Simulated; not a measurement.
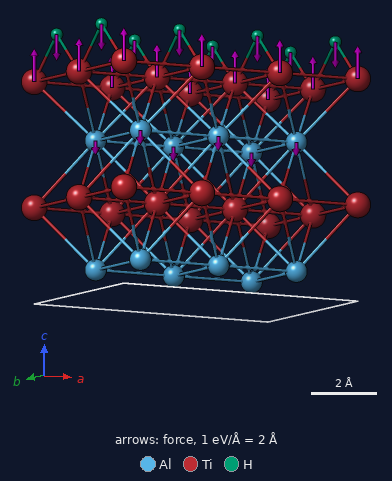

Starting geometry of a slab of composition Ti₂Al₂H (cut from the P4/mmm phase) with the computed forces as purple arrows. The picture is a ball-and-stick view of the 3 × 2 repeat of the cell, outlined in the plane, without the vacuum, seen from a free direction.

Case: H put at a bridge Ti-Ti site. The slab is the (0 0 1) face of TiAl with H on it. 2 atoms are held fixed.

These are results of DFT PBEsol, scalar-relativistic, plane waves, PAW, not measurements.

The input:
```yaml
crystal:
  lattice:
    - [2.7951585984, 0.0, 0.0]
    - [0.0, 2.7951585984, 0.0]
    - [0.0, 0.0, 25.0581107127]
  atoms:
    - { symbol: Al, position: [0.5, 0.5, 0.339211527] }
    - { symbol: Ti, position: [0.0, 0.0, 0.4197990167] }
    - { symbol: Al, position: [0.5, 0.5, 0.5009340684] }
    - { symbol: Ti, position: [0.0, 0.0, 0.5775789365] }
    - { symbol: H, position: [0.0, 0.5, 0.6302564913] }
basis:
  ecutwfc: 420
kpoints:
  mp_grid: { grid: [10, 10, 1] }
hamiltonian:
  xc: pbesol
scf:
  occupations: { method: gaussian, width: 0.1 }
output:
  forces: true
  eigenvalues: true
relax:
  adjacent_minimum: "off"
  f_tol: 0.03
  max_steps: 70
  constraints: [{ sites: [0, 1] }]
efield:
  axis: 3
  dipole_correction: true
  ramp_width: 0.04
```

Run as
```bash
dft run input.yaml --threads 1 --pin off --max-ram 2560MiB --backend cpu --events-out ev --progress --plain --runs-dir out
```

### Is this structure relaxed? If not, where do the atoms go?

It isn't relaxed: the largest force vector, on Ti4, is 0.53 eV/Å. The final displacements follow the starting forces only in part (cosine between the two patterns 0.62). H5 moves most: 0.11 Å along the normal (−c). Largest moves by element: H 0.11 Å, Al 0.03 Å, Ti 0.01 Å. The cell doesn't change. Near-neighbour distances that change, for instance: Ti4–H5 1.922 → 1.855 Å, Ti2–Al3 2.835 → 2.811 Å, Al3–Ti4 2.756 → 2.775 Å. Bond angles that change, for instance: Ti4–H5–Ti4 93.3° → 97.8°. Over 2 accepted moves (3 points after the start) the energy falls by 24.8 meV per cell of the calculation. Largest force component left free by the constraints: 0.53 eV/Å at the start, 0.018 eV/Å at the end. 1 step only repeated the SCF at the same geometry. Cost: 59 s on 1 thread of Arm Neoverse V1 (shared host), peak memory 0.45 GiB.

Limits of the set-up: the periodic images lie only 2.8 Å apart, so the values are limited by the cell's size.
